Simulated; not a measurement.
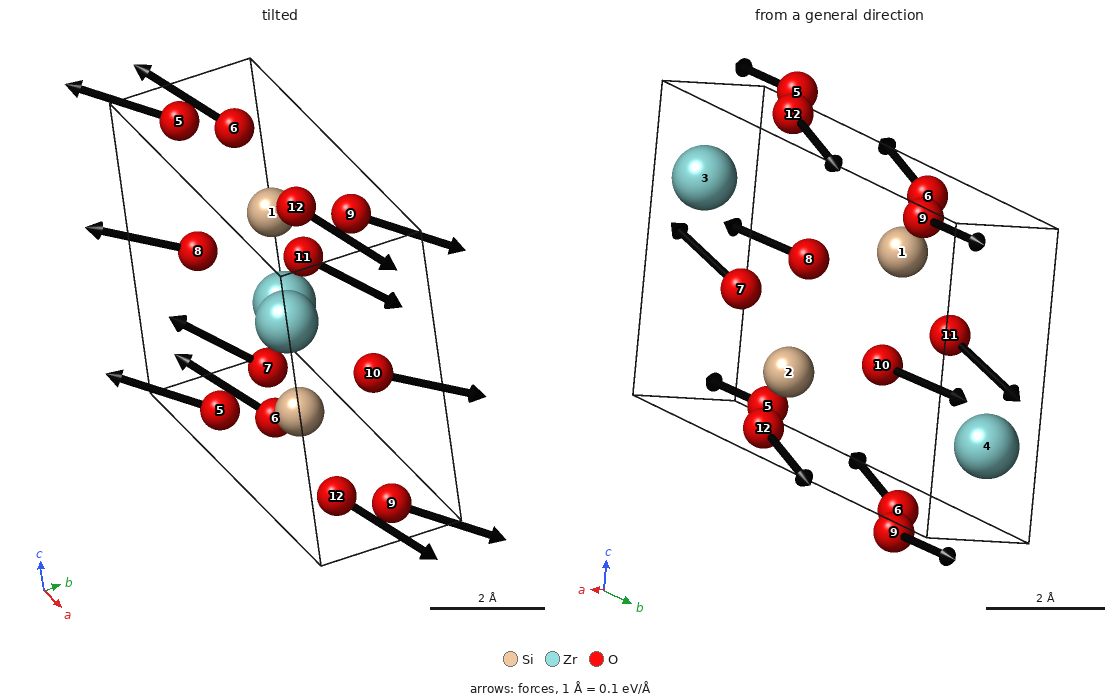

The figure gives a spheres-only picture of the atoms, viewed slightly off an axis and from a general direction. Lines trace the edges of the simulation cell. The arrows are the computed forces on the atoms.

System: ZrSiO4. The numbers come from DFT, PAW plane waves, PBE, using a plane-wave cutoff of 420 eV, k-grid 6×6×6, Fermi-Dirac smearing of 0.1 eV, no spin polarisation.

Has this structure been optimised to equilibrium?

Answer. No. The atoms still feel forces of up to about 0.18 eV/Å, above a usual threshold of 0.01 to 0.03 eV/Å.

Shown is a structure as deposited in the Crystallography Open Database, scaled to 104.2 % of the listed volume, as it stood before any relaxation. It went into a calculation with the program.

Cost: the run behind this (12 atoms in its input) took 2.5 min (wall time) on one thread (processor not recorded). The program was a development build.
